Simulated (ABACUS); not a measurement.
# TiClO (Pmmn) in ABACUS: further runs

The runs below take TiClO through single point, with PBE.

Everything below comes from runs of ABACUS 3.10.1. Logs are shortened: lines on timing, memory, paths and dates and some standing lists are left out, and cuts for length are marked.

## 1. The structure

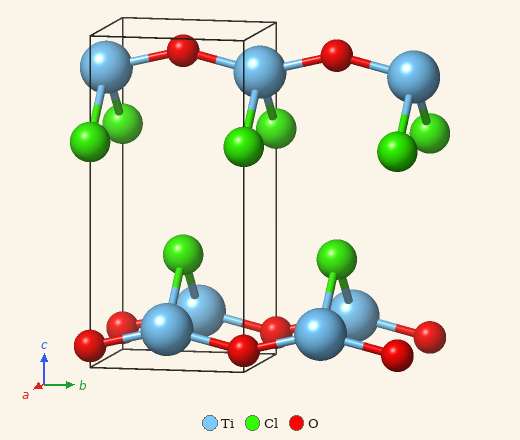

The structure, seen slightly off an axis (titanium blue, chlorine green, oxygen red).

## 2. Single point, PBE

Contents of INPUT:

```
INPUT_PARAMETERS
suffix              TiClO
calculation         scf
basis_type          lcao
pseudo_dir          ./
orbital_dir         ./
latname             so
symmetry            1
dft_functional      pbe
ecutwfc             100
pseudo_rcut         7
nspin               1
nbands              30
ks_solver           genelpa
smearing_method     fd
smearing_sigma      0.00367493
scf_thr             1e-07
scf_nmax            100
mixing_type         broyden
mixing_beta         0.7
cal_force           1
cal_stress          1
out_mul             1
```

Contents of STRU:

```
ATOMIC_SPECIES
Ti 47.8670 Ti.upf
Cl 35.4500 Cl.upf
O 15.9990 O.upf

NUMERICAL_ORBITAL
Ti_confined-atom_7au_3s2p2d1f.orb
Cl_confined-atom_7au_2s2p1d.orb
O_confined-atom_6au_2s2p1d.orb

LATTICE_CONSTANT
6.3872743012

LATTICE_PARAMETERS
1.1213017751 2.3757396450

ATOMIC_POSITIONS
Direct

Ti
0.0
2
0.5000000000 0.0000000000 0.8780000000 1 1 1
0.0000000000 0.5000000000 0.1220000000 1 1 1

Cl
0.0
2
0.0000000000 0.0000000000 0.6800000000 1 1 1
0.5000000000 0.5000000000 0.3200000000 1 1 1

O
0.0
2
0.0000000000 0.0000000000 0.0650000000 1 1 1
0.5000000000 0.5000000000 0.9350000000 1 1 1
```

Contents of KPT:

```
K_POINTS
0
Gamma
6 5 3 0 0 0
```

Potentials or basis: PseudoDojo NC SR 0.4.1 PBE standard, DZP LCAO (the cutoffs set its grid).

The run is started by

```sh
$ OMP_NUM_THREADS=1 mpirun -np 4 abacus > log
```

running log:

```text
ABACUS v3.10.1

               Atomic-orbital Based Ab-initio Computation at UStc

 ------------------------------------------------------------------------------------

 READING GENERAL INFORMATION
                           global_out_dir = OUT.TiClO/
                           global_in_card = INPUT
                               pseudo_dir = ./
                              orbital_dir = ./
                                    DSIZE = 4
                                    GSIZE = 1

 READING UNITCELL INFORMATION
                                    ntype = 3
                  lattice constant (Bohr) = 6.38727
              lattice constant (Angstrom) = 3.38

 READING ATOM TYPE 1
                               atom label = Ti
                      L=0, number of zeta = 3
                      L=1, number of zeta = 2
                      L=2, number of zeta = 2
                      L=3, number of zeta = 1
             number of atom for this type = 2

 READING ATOM TYPE 2
                               atom label = Cl
                      L=0, number of zeta = 2
                      L=1, number of zeta = 2
                      L=2, number of zeta = 1
             number of atom for this type = 2

 READING ATOM TYPE 3
                               atom label = O
                      L=0, number of zeta = 2
                      L=1, number of zeta = 2
                      L=2, number of zeta = 1
             number of atom for this type = 2

                        TOTAL ATOM NUMBER = 6
DIRECT COORDINATES
    atom                   x                   y                   z     mag                  vx                  vy                  vz
taud_Ti1            0.5000000000        0.0000000000        0.8780000000  0.0000        0.0000000000        0.0000000000        0.0000000000
taud_Ti2            0.0000000000        0.5000000000        0.1220000000  0.0000        0.0000000000        0.0000000000        0.0000000000
taud_Cl1            0.0000000000        0.0000000000        0.6800000000  0.0000        0.0000000000        0.0000000000        0.0000000000
taud_Cl2            0.5000000000        0.5000000000        0.3200000000  0.0000        0.0000000000        0.0000000000        0.0000000000
taud_O1            0.0000000000        0.0000000000        0.0650000000  0.0000        0.0000000000        0.0000000000        0.0000000000
taud_O2            0.5000000000        0.5000000000        0.9350000000  0.0000        0.0000000000        0.0000000000        0.0000000000

                          Volume (Bohr^3) = 694.174
                             Volume (A^3) = 102.866

 Lattice vectors: (Cartesian coordinate: in unit of a_0)
                   +1                  +0                  +0
                   +0             +1.1213                  +0
                   +0                  +0            +2.37574
 Reciprocal vectors: (Cartesian coordinate: in unit of 2 pi/a_0)
                   +1                  -0                  +0
                   -0           +0.891821                  -0
                   +0                  -0           +0.420922
 The esolver type has been set to : ksdft_lcao

                PAO radial cut off (Bohr) = 7

 Read in pseudopotential file is Ti.upf
                     pseudopotential type = NC
          exchange-correlation functional = PBE
                 nonlocal core correction = 1
                        valence electrons = 12
                                     lmax = 2
                           number of zeta = 4
                     number of projectors = 6
                           L of projector = 0
[... 5 lines left out ...]
                PAO radial cut off (Bohr) = 7

 Read in pseudopotential file is Cl.upf
                     pseudopotential type = NC
          exchange-correlation functional = PBE
                 nonlocal core correction = 1
                        valence electrons = 7
                                     lmax = 2
                           number of zeta = 2
                     number of projectors = 6
                           L of projector = 0
[... 5 lines left out ...]
                PAO radial cut off (Bohr) = 7

 Read in pseudopotential file is O.upf
                     pseudopotential type = NC
          exchange-correlation functional = PBE
                 nonlocal core correction = 1
                        valence electrons = 6
                                     lmax = 2
                           number of zeta = 2
                     number of projectors = 5
                           L of projector = 0
                           L of projector = 0
                           L of projector = 1
                           L of projector = 1
                           L of projector = 2
[... 107 lines left out ...]
                     BRAVAIS LATTICE NAME = 08. Orthorhombic P(simple)
                                    ibrav = 8
                       right hand lattice = 1
(for k-lattice: )
                             BRAVAIS TYPE = 8
                     BRAVAIS LATTICE NAME = 08. Orthorhombic P(simple)
                                    ibrav = 8
                       right hand lattice = 1
                        ROTATION MATRICES = 8
                               nkstot_ibz = 24
K-POINTS REDUCTION ACCORDING TO SYMMETRY
     IBZ    DIRECT_X    DIRECT_Y    DIRECT_Z  WEIGHT  ibz2bz
       1  0.00000000  0.00000000  0.00000000  0.0111       0
       2  0.16666667  0.00000000  0.00000000  0.0222       1
       3  0.33333333  0.00000000  0.00000000  0.0222       2
       4  0.50000000  0.00000000  0.00000000  0.0111       3
       5  0.00000000  0.20000000  0.00000000  0.0222       6
       6  0.16666667  0.20000000  0.00000000  0.0444       7
[... 16 lines left out ...]
      23  0.33333333  0.40000000  0.33333333  0.0889      44
      24  0.50000000  0.40000000  0.33333333  0.0444      45

                               nkstot now = 24
[... K-POINTS DIRECT COORDINATES: 24 rows ...]

           k-point number in this process = 24
       minimum distributed K point number = 24
[... stars of the k points ...]

[... K-POINTS CARTESIAN COORDINATES: 24 rows ...]

[... K-POINTS DIRECT COORDINATES: 24 rows ...]

 SETUP PLANE WAVES FOR WAVE FUNCTIONS
     energy cutoff for wavefunc (unit:Ry) = 100
              fft grid for wave functions = [ 45, 45, 100 ]
                    number of plane waves = 14059
                         number of sticks = 413

 PARALLEL PW FOR WAVE FUNCTIONS
     PROC   COLUMNS(POT)             PW
        1            103           3515
        2            104           3518
        3            103           3513
        4            103           3513
 --------------- sum -------------------
        4            413          14059

 SET NONLOCAL PSEUDOPOTENTIAL PROJECTORS
 SET NONLOCAL PSEUDOPOTENTIAL PROJECTORS
 SET NONLOCAL PSEUDOPOTENTIAL PROJECTORS
 max number of nonlocal projetors among all species is 6

 -------------------------------------------
 SELF-CONSISTENT
 -------------------------------------------

 SETUP SEARCHING RADIUS FOR PROGRAM TO SEARCH ADJACENT ATOMS
                  longest orb rcut (Bohr) = 7
   longest nonlocal projector rcut (Bohr) = 1.78
                     search radius (Bohr) = 17.6
              searching radius is (Bohr)) = 17.6
         searching radius unit is (Bohr)) = 6.39
                         PeriodicBoundary = 1
                        Radius(unit:lat0) = 2.75
                                   glayer = [ 4, 4, 3 ]
                             glayer_minus = [ 3, 3, 2 ]

Find the coordinate range of the input atom(unit:lat0).
                                  min_tau = [ -3, -3.36, -4.6 ]
                                  max_tau = [ 3.5, 3.92, 6.97 ]
                                BoxNumber = [ 7, 7, 5 ]

 SETUP EXTENDED REAL SPACE GRID FOR GRID INTEGRATION
                          real space grid = [ 45, 45, 100 ]
                 big cell numbers in grid = [ 9, 9, 20 ]
             meshcell numbers in big cell = [ 5, 5, 5 ]
                        extended fft grid = [ 10, 9, 10 ]
                dimension of extened grid = [ 30, 28, 41 ]
                            UnitCellTotal = 60
              Atom number in sub-FFT-grid = 6
    Local orbitals number in sub-FFT-grid = 104
                                ParaV.nnr = 52896
                                 init_chg = atomic

 LCAO ALGORITHM --------------- ION=   1  ELEC=   1--------------------------------

 Density error is 0.10219717011
----------------------------------------------------------
     Energy           Rydberg                 eV
----------------------------------------------------------
 E_KohnSham     -369.1941752378      -5023.1444516450
 E_Harris       -365.2022849756      -4968.8319982875
 E_Fermi        0.6243234368         8.4943561357
----------------------------------------------------------
[... 124 lines left out ...]
 Density error is 4.1178251503e-08
----------------------------------------------------------
     Energy           Rydberg                 eV
----------------------------------------------------------
 E_KohnSham     -369.8000587850      -5031.3879202111
 E_KS(sigma->0) -369.7985140515      -5031.3669030333
 E_Harris       -369.8000587116      -5031.3879192123
 E_band         -38.4584868602       -523.2545577566
 E_one_elec     -302.3557868575      -4113.7615245361
 E_Hartree      168.7602130457       2296.1004931160
 E_xc           -69.7191341250       -948.5774837263
 E_Ewald        -166.4822613812      -2265.1073707091
 E_entropy(-TS) -0.0030894670        -0.0420343556
 E_descf        0.0000000000         0.0000000000
 E_exx          0.0000000000         0.0000000000
 E_Fermi        0.6081678105         8.2745475635
----------------------------------------------------------

 charge density convergence is achieved
 final etot is -5031.3879202 eV
 EFERMI = 8.2745475635 eV

 STATE ENERGY(eV) AND OCCUPATIONS    NSPIN == 1
 1/24 kpoint (Cartesian) = 0.0000 0.0000 0.0000 (2929 pws)
       1       -50.2763      0.0222222
       2       -50.2470      0.0222222
       3       -26.8142      0.0222222
       4       -26.7195      0.0222222
       5       -26.5025      0.0222222
       6       -26.4720      0.0222222
[... 182 lines left out ...]
      29        8.94581    1.31320e-07
      30        9.12890    3.37332e-09

[... levels at 18 further k points ...]

 correction force for each atom along direction 1 is -2.79028e-07
 correction force for each atom along direction 2 is 1.02640e-07
 correction force for each atom along direction 3 is 4.48367e-07
------------------------------------------------------------------------------------------
 TOTAL-FORCE (eV/Angstrom)
------------------------------------------------------------------------------------------
                       Ti1         0.0000000000         0.0000000000         1.7507453861
                       Ti2         0.0000000000         0.0000000000        -1.7507453861
                       Cl1         0.0000000000         0.0000000000        -1.4690453458
                       Cl2         0.0000000000         0.0000000000         1.4690453458
                        O1         0.0000000000         0.0000000000        -0.0915979304
                        O2         0.0000000000         0.0000000000         0.0915979304
------------------------------------------------------------------------------------------

----------------------------------------------------------------
 TOTAL-STRESS (KBAR)
----------------------------------------------------------------
         1.0541518186         0.0000000000         0.0000000000
         0.0000000000        12.4635729924         0.0000000000
         0.0000000000         0.0000000000        71.0066945030
----------------------------------------------------------------
 TOTAL-PRESSURE: 28.174806 KBAR

 --------------------------------------------
 !FINAL_ETOT_IS -5031.3879202111102131 eV
 --------------------------------------------
```

It took 13 s on 4 MPI ranks of Intel Xeon Platinum 8375C at 2.90GHz (Ice Lake), shared host; peak memory 0.52 GiB.

Results:

```yaml
Free_energy: -5031.3879 eV
Pressure: 2.8 GPa
Largest_force: 1.751 eV/Å
Band_gap_on_the_k_mesh: none (metal or under the smearing width)
Mulliken_charges: Ti +0.92; Cl -0.31; O -0.61 e
```

Forces on the atoms (eV/Å):
```
Ti   0.000  0.000  1.751
Ti   0.000  0.000 -1.751
Cl   0.000  0.000 -1.469
Cl   0.000  0.000  1.469
O    0.000  0.000 -0.092
O    0.000  0.000  0.092
```

Caveat: the atomic orbitals were generated for these runs and aren't a published set; Mulliken charges move with the basis; the cell's inner coordinates are idealised or old, which leaves forces on the atoms; this functional lacks dispersion, which binds the layers, so the pressure and a relaxed spacing across them are unreliable; the basis of atomic orbitals isn't converged, which shifts pressures, moduli and gaps; semilocal functionals often make such compounds metallic where correlation or magnetic order opens a gap, which also shifts bond lengths.

## 3. Single point, PBE (cell strained by +0.03 along c)

INPUT is that of step 2.

Changes to STRU since step 2:

```diff
@@ -14,3 +14,3 @@
 LATTICE_PARAMETERS
-1.1213017751 2.3757396450
+1.1213017751 2.4470118343
```

KPT is that of step 2.

Potentials or basis: PseudoDojo NC SR 0.4.1 PBE standard, DZP LCAO (the cutoffs set its grid).

The run is started by

```sh
$ OMP_NUM_THREADS=1 mpirun -np 4 abacus > log
```

running log:

```text
ABACUS v3.10.1

               Atomic-orbital Based Ab-initio Computation at UStc

 ------------------------------------------------------------------------------------

 READING GENERAL INFORMATION
                           global_out_dir = OUT.TiClO/
                           global_in_card = INPUT
                               pseudo_dir = ./
                              orbital_dir = ./
                                    DSIZE = 4
                                    GSIZE = 1

 READING UNITCELL INFORMATION
                                    ntype = 3
                  lattice constant (Bohr) = 6.38727
              lattice constant (Angstrom) = 3.38

[... 649 lines left out ...]

 correction force for each atom along direction 1 is -1.97340e-07
 correction force for each atom along direction 2 is 7.49807e-08
 correction force for each atom along direction 3 is -4.17873e-08
------------------------------------------------------------------------------------------
 TOTAL-FORCE (eV/Angstrom)
------------------------------------------------------------------------------------------
                       Ti1         0.0000000000         0.0000000000         1.4400058750
                       Ti2         0.0000000000         0.0000000000        -1.4400058750
                       Cl1         0.0000000000         0.0000000000        -0.8638885584
                       Cl2         0.0000000000         0.0000000000         0.8638885584
                        O1         0.0000000000         0.0000000000        -0.2083881134
                        O2         0.0000000000         0.0000000000         0.2083881134
------------------------------------------------------------------------------------------

----------------------------------------------------------------
 TOTAL-STRESS (KBAR)
----------------------------------------------------------------
       -27.4207435388         0.0000000000         0.0000000000
         0.0000000000        -4.7332024958         0.0000000000
         0.0000000000         0.0000000000        28.0578149071
----------------------------------------------------------------
 TOTAL-PRESSURE: -1.365377 KBAR

 --------------------------------------------
 !FINAL_ETOT_IS -5031.4825690223915444 eV
 --------------------------------------------
```

It took 13 s on 4 MPI ranks of Intel Xeon Platinum 8375C at 2.90GHz (Ice Lake), shared host; peak memory 0.52 GiB.

Results:

| Quantity | Value |
| --- | --- |
| Free energy | -5031.4826 eV |
| Pressure | -0.1 GPa |
| Largest force | 1.440 eV/Å |
| Band gap on the k mesh | none (metal or under the smearing width) |
| Mulliken charges | Ti +0.94; Cl -0.31; O -0.62 e |

Forces on the atoms (eV/Å):
```
Ti   0.000  0.000  1.440
Ti   0.000  0.000 -1.440
Cl   0.000  0.000 -0.864
Cl   0.000  0.000  0.864
O    0.000  0.000 -0.208
O    0.000  0.000  0.208
```

Levels at points of the mesh, in eV from the Fermi level:
```tsv
k point	band 21	band 22	band 23	band 24	band 25	band 26	band 27	band 28	band 29	band 30
(0.00, 0.00, 0.00)	-4.43	-4.25	-4.22	-3.75	-0.57	-0.33	-0.16	0.41	1.26	1.41
(0.50, 0.00, 0.00)	-4.41	-4.41	-4.06	-4.06	0.01	0.01	0.73	0.73	0.83	0.83
```

Caveat: the atomic orbitals were generated for these runs and aren't a published set; Mulliken charges move with the basis; the cell's inner coordinates are idealised or old, which leaves forces on the atoms; this functional lacks dispersion, which binds the layers, so the pressure and a relaxed spacing across them are unreliable; the basis of atomic orbitals isn't converged, which shifts pressures, moduli and gaps; semilocal functionals often make such compounds metallic where correlation or magnetic order opens a gap, which also shifts bond lengths.

(Continued in part 2 of 2.)
